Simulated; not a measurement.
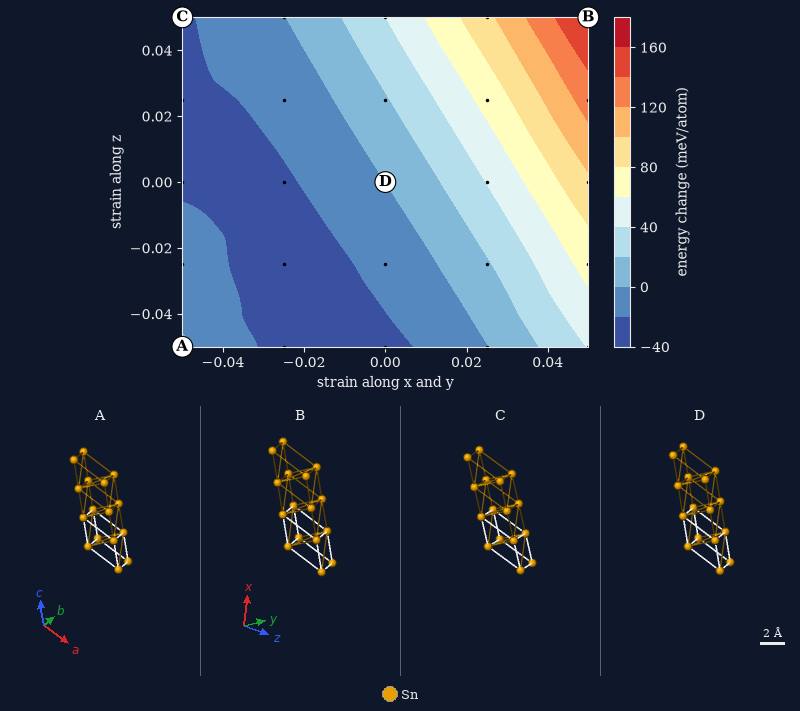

Energy scan for a crystal of Sn (Immm), in which the cell is strained equally along x and y and separately along z, with the atoms kept at their fractional coordinates. x, y and z are the Cartesian axes of the input. The map is interpolated between the computed points (dots). The lettered frames are marked on it. A ball-and-stick model of the cell of the calculation, repeated 1 × 1 × 3 with one cell outlined, seen slightly off an axis.

Method: DFT PBEsol, scalar-relativistic, plane waves, PAW. Settings: plane-wave cutoff 420 eV; k-point mesh 20 × 20 × 20; occupations gaussian; smearing width 0.15 eV; no spin polarisation. Energies (free energies at the smearing named) are counted from the cell as listed in its source, which wasn't relaxed.

Where is the lowest point of the map, and what else does it tell?

In pairs of (strain along x and y; strain along z): the lowest computed point lies at (−0.025, −0.025) (−25.5 meV/atom), the highest at (0.050, 0.050) (162.9 meV/atom). The valley is tilted: raising the in-plane strain is made harder by raising the strain along z. Over the ranges scanned the energy rises more along the first axis, the in-plane strain. The pressure runs from −7.3 GPa at (0.050, 0.050) to 5.0 GPa at (−0.050, −0.050). The frames lie at A (−0.050, −0.050): 2.7 meV/atom, B (0.050, 0.050): 162.9 meV/atom, C (−0.050, 0.050): −22.8 meV/atom, D (0.000, 0.000): 0.0 meV/atom.

The computed points:

Rows: strain along x and y; columns: strain along z; values in meV/atom.

|  | −0.050 | −0.025 | 0.000 | 0.025 | 0.050 |
| --- | --- | --- | --- | --- | --- |
| −0.050 | 2.7 | −12.9 | −22.0 | −25.1 | −22.8 |
| −0.025 | −24.3 | −25.5 | −21.8 | −13.2 | −0.6 |
| 0.000 | −24.1 | −14.3 | 0.0 | 18.2 | 39.7 |
| 0.025 | −0.8 | 17.9 | 40.5 | 66.4 | 95.1 |
| 0.050 | 40.7 | 66.8 | 96.3 | 128.4 | 162.9 |

Cost: 25 of the runs behind this (PBEsol single point) needed 28 to 52 s of wall time each (median 36 s), on one thread of Intel Xeon at 2.5 GHz (Skylake/Cascade Lake). Launch command: `dft run input.yaml --threads 1 --pin off --max-ram 2560MiB --backend cpu --events-out ev --progress --plain --runs-dir out`. The hosts were shared with other jobs. The program was a development build.
